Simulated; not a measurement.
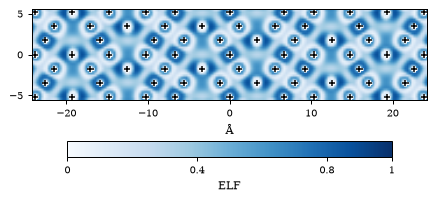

The electron localisation function on a plane through atoms (crosses mark nuclei in the plane).

Method: DFT LDA, scalar-relativistic, plane waves, PAW.

Candidates:
A. InSe, a = 11.68 Å, b = 4.08 Å, c = 4.42 Å, α = 90.00°, β = 110.68°, γ = 90.00°. Space group C2/m.
B. Ti$_{5}$Al$_{2}$C$_{3}$, a = 3.02 Å, b = 3.02 Å, c = 47.78 Å, α = 90.00°, β = 90.00°, γ = 120.00°. Space group R-3m; a structure from a database of computed crystals, not necessarily the ambient phase; computed without spin polarisation.

Which system is this?

Candidate B: Ti$_{5}$Al$_{2}$C$_{3}$ on the (110) plane of the conventional cell, which holds Ti, Al and C. Ti–C (2.04 Å): the ELF peaks at about 0.75 in the valence shell of C, 0.7 Å from its nucleus, and is about 0.30 at the midpoint. Ti–Al (2.84 Å): the ELF is about 0.45 at the midpoint.

Run times: of two timed runs behind this (LDA cell relaxation), the shorter took 92 s of wall time and the longer 5.2 min, on 1 to 4 threads of Intel Xeon Platinum 8375C (Ice Lake) or Intel Xeon at 2.5 GHz (Skylake/Cascade Lake). Shared hosts; development build.
